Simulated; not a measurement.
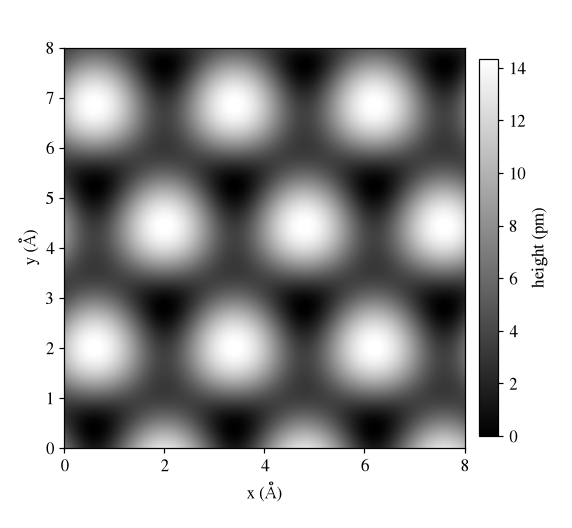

Simulated STM image (constant-current image at a set point of 2.9 × 10⁻⁶ e/Å³, sample bias −0.25 V).

Images follow the Tersoff–Hamann model: the current is the local density of the sample's states between the Fermi level and the bias, at the tip's centre. Bias windows are sharp sums over the levels of the k mesh.

Read the surface lattice from the image: type, spacings and angle.

Answer. The pattern repeats on a hexagonal lattice with shortest vectors of 2.8 Å at 60° (or 120°), a cell of 6.8 Å², with 1 maximum above 60 % of the range in each cell.

The surface:

Monolayer CoO2. The brightest spots lie over the top O atoms; the darkest points are over the Co atoms 0.9 Å below the top plane.

These are results of an electronic-structure code, DFT PBE+D3(BJ), scalar-relativistic, plane waves, PAW, not measurements. Cutoff 420 eV, 36 × 36 k-points, Gaussian smearing 0.05 eV, dipole correction. Collinear spin, net moment 1.0 μB a cell; a moment pointing down, so that the spin-up states are the minority; the stability of this spin state wasn't checked. No Hubbard term, so a correlated insulator may come out metallic. The run couldn't confirm all of its levels under its output density. The run warns that the functional's potential is rough in the thin density of the vacuum, where the tip is; weak contrasts and barriers may feel it.

Timing: 3 timed runs behind this (inputs of 3 atoms) took 29 s to 2.7 min of wall time each, on one thread of Arm Neoverse V1. Of these: PBE+D3(BJ) relaxation, 29 s. Launch command: `dft run input.yaml --threads 1 --pin off --max-ram 2211MiB --backend cpu --events-out ev --progress --plain --runs-dir out`. The hosts were shared, so the times are rough. The program was a development build.
